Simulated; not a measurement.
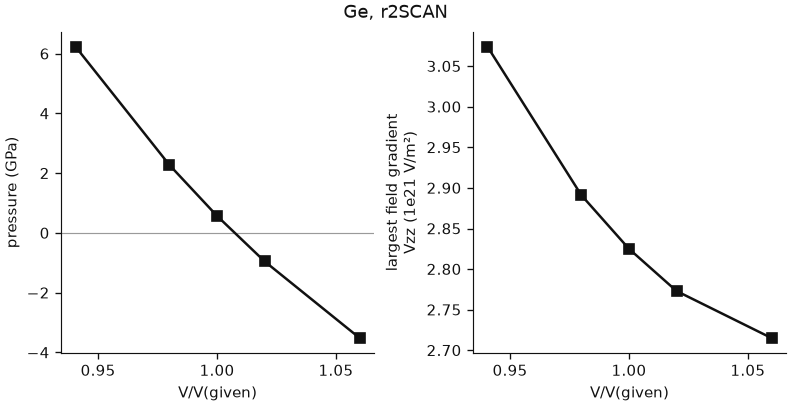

The picture above shows the pressure and largest field gradient Vzz against V/V(given) for Ge, space group I4_1/amd (No. 141).

The given structure:
```cif
data_structure
_symmetry_space_group_name_H-M 'P 1'
_symmetry_Int_Tables_number 1
_cell_length_a 3.8998
_cell_length_b 3.8998
_cell_length_c 3.8998
_cell_angle_alpha 97.377
_cell_angle_beta 97.377
_cell_angle_gamma 138.005
_cell_volume 37.05
loop_
_atom_site_label
_atom_site_type_symbol
_atom_site_fract_x
_atom_site_fract_y
_atom_site_fract_z
_atom_site_occupancy
Ge1 Ge 0.25000 0.75000 0.50000 1
Ge2 Ge 0.50000 0.50000 0.00000 1
```

Computed with an electronic-structure code: periodic Kohn-Sham DFT of a crystal at fixed atoms, scaled to the stated factor times the given cell; pressure positive in compression. Level: r2SCAN.

```tsv
setting	value
method	frozen-core PAW
relativity	scalar
k mesh	16×16×16
occupations	Fermi–Dirac
smearing width	0.05 eV
wave cutoff	500 eV
PAW set	soft_2
```

V(given) is 18.52 Å³/atom.

### Read off the course of the pressure.

It falls from 6.235 GPa at V/V(given) 0.941 to −3.520 GPa at 1.060, and changes sign near 1.007.

### What does the largest field gradient Vzz do across the range?

It falls from 3.074 1e21 V/m² at V/V(given) 0.941 to 2.715 1e21 V/m² at 1.060.

Limits of the calculation: PAW files made with PBE; no gap: field gradients move with the k mesh; the atomic fractions, and in a volume scan the shape, are frozen while scaling, which makes layered, chain and framework solids too stiff.

The computed values:

```tsv
V/V(given)	pressure (GPa)	largest field gradient Vzz (1e21 V/m²)
0.941	6.235	3.074
0.980	2.273	2.891
1.000	0.570	2.825
1.020	-0.951	2.773
1.060	-3.520	2.715
```

Time and hardware: 5 timed runs behind this (inputs of 2 atoms) needed 24 to 45 s of wall time each (median 29 s), on one thread (processor not recorded). Launch command: `dft run input.yaml --threads 1 --pin off --max-ram 2048MiB --backend cpu --events-out ev --progress --plain --runs-dir out`. The program was a development build.
